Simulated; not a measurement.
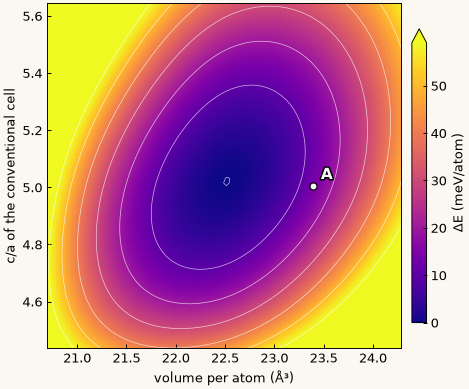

TePt (R-3m, No. 166; 4 atoms in the cell). The energy is mapped over volume and the cell's shape. First axis: volume per atom. Second axis: c/a of the conventional cell. Nothing is relaxed (fractional coordinates fixed). The grid has 5 × 5 points. Points are written as (first, second). Energies: meV/atom, counted from the lowest grid point. Level of theory: DFT PBEsol, scalar-relativistic, plane waves, PAW. Settings: cutoff 420 eV, k-mesh 15×15×15, gaussian smearing 0.15 eV, no spin polarisation.

In the figure: a smooth colour map with a few white contour lines, one colour for all values above the top of the scale, the point A. Between grid points the surface is interpolated.

### Is A at rest? If not, where is it pushed?

A, at (23.39 Å³, 5.004), is not a stationary point. The computed force is 29 meV/atom for each Å³ towards smaller values of volume per atom and 28 meV/atom for each unit towards larger values of c/a of the conventional cell.

PAW datasets: the set soft_1.

Cost: the run behind this (4 atoms in its input) took 28 min on 2 threads of Arm Neoverse N1. The command was `dft run input.yaml --threads 2 --pin off --max-ram 4096MiB --backend cpu --events-out ev --progress --plain --runs-dir out`. The host was shared, and the program was a development build.
